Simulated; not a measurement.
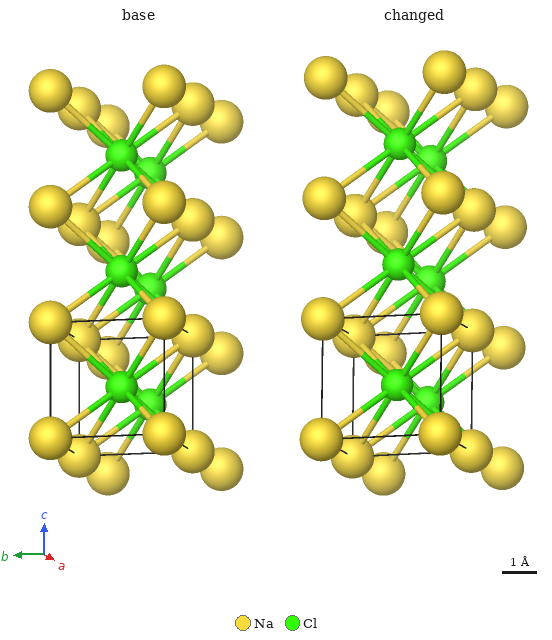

Left: a symmetric starting cell of NaCl. Right: the same structure after one change, at the same scale. A ball-and-stick model of the cell of the calculation, repeated 2 × 1 × 3 with one cell outlined, seen from a free direction.

All numbers below come from an electronic-structure code, DFT PBEsol, scalar-relativistic, plane waves, PAW. Settings: plane-wave cutoff 420 eV; k-point mesh 6 × 6 × 6; occupations gaussian; smearing width 0.02 eV; no spin polarisation.

What was changed?

The cell is strained by +6.2 % along [1 −1 1] and +3.2 % across it (volume +13.1 %), the atoms keeping their fractional coordinates. No relaxation follows. The starting cell wasn't computed here and needn't be at equilibrium, so the pressure needn't be due to the change alone.

And its effect?

Among the bonded contacts that change: Cl–Na 3.033 → 3.140 to 3.221 Å. The space group (tolerance 0.01 Å) goes from Pm-3m (No. 221) to R-3m (No. 166). The pressure is −3.3 GPa (not all of it need come from the change, since the unchanged cell can be under pressure at this level too). The principal stresses (compression positive) are −3.0 GPa along [1 −1 1] and −3.4 GPa across it. All forces vanish by symmetry.

The PBEsol single point behind this (2 atoms in its input) needed 2.4 s of wall time on one thread (processor not recorded). Command: `dft run input.yaml --threads 1 --pin off --max-ram 1331MiB --backend cpu --events-out ev --progress --plain --runs-dir out`. The program was a development build.
